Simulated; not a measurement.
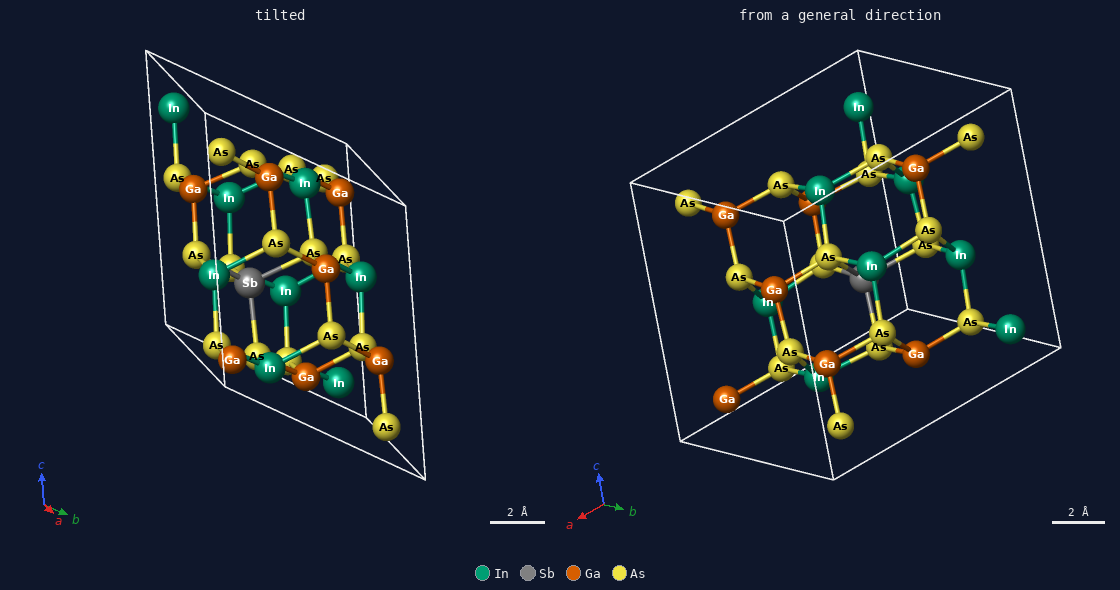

We look at a ball-and-stick model of the crystal slightly off an axis and from a general direction. The frame is the supercell; atoms at its boundary are shown with their periodic copies. The host is InGaAs2, in a cell of 32 sites, and the cell is neutral.

### Describe the defect.

Antimony on a gallium site (a substitutional impurity). It is bonded to four As in a tetrahedral arrangement at about 2.8 Å.

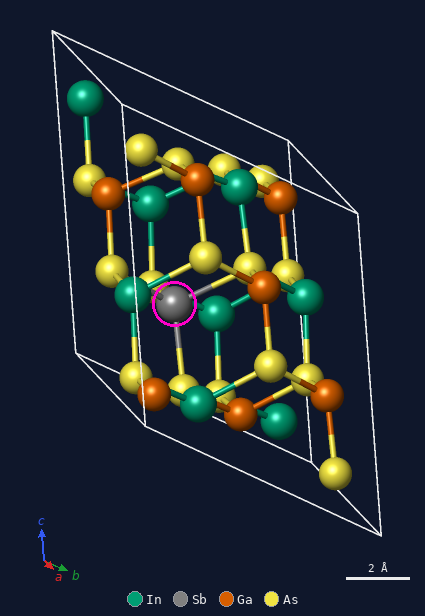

The same cell with a ring at the defect's site.

The atoms were relaxed in the host's cell with the program, DFT PBE, scalar-relativistic, plane waves, PAW.

Timing: the PBE relaxation behind this (32 atoms in its input) took 3.9 min of wall time on 4 threads of AMD EPYC 7B13 (Zen 3), with a peak memory of 4.8 GiB. The machine was shared, and the program was a development build.
